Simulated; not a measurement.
System YCuTe2 (space group P3m1, No. 156); source of the atomic positions: the input geometry of an electronic-structure calculation (not necessarily at equilibrium).

```
Y Cu Te
1.0
     4.35820    0.00000    0.00000
    -2.17910    3.77432    0.00000
     0.00000    0.00000    6.90057
Y Cu Te
1 1 2
Cartesian
  0.0000 0.0000 0.0651
  2.1791 1.2581 4.3796
  2.1791 1.2581 1.7587
  0.0000 2.5162 5.0721
```

Describe how the polyhedra about Cu and Y are linked (bonds: Cu–Te below 2.9 Å and Te–Y below 3.5 Å).

Cu: CuTe4 tetrahedron, sharing corners with twelve neighbours and edges with three neighbours; Y: YTe6 octahedron, sharing edges with nine neighbours and corners with six neighbours.

They form a three-dimensional framework of corner- and edge-sharing octahedra and tetrahedra.

Centre to centre across a shared edge: 3.61 to 4.36 Å; across a shared corner: 4.36 to 5.66 Å.

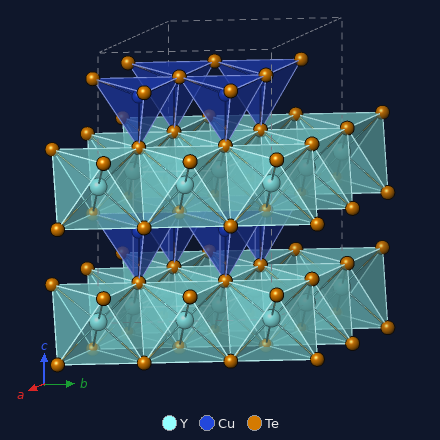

Polyhedra are drawn about Cu and Y (bonds: Cu–Te below 2.9 Å and Te–Y below 3.5 Å); other atoms are plain spheres.

Timing: the PBE single point behind this (16 atoms in its input) took 11 s on 4 threads (processor not recorded). The command was `dft run input.yaml --threads 4 --pin off --max-ram 5120MiB --backend cpu --events-out ev --progress --plain --runs-dir out`. The program was a development build.
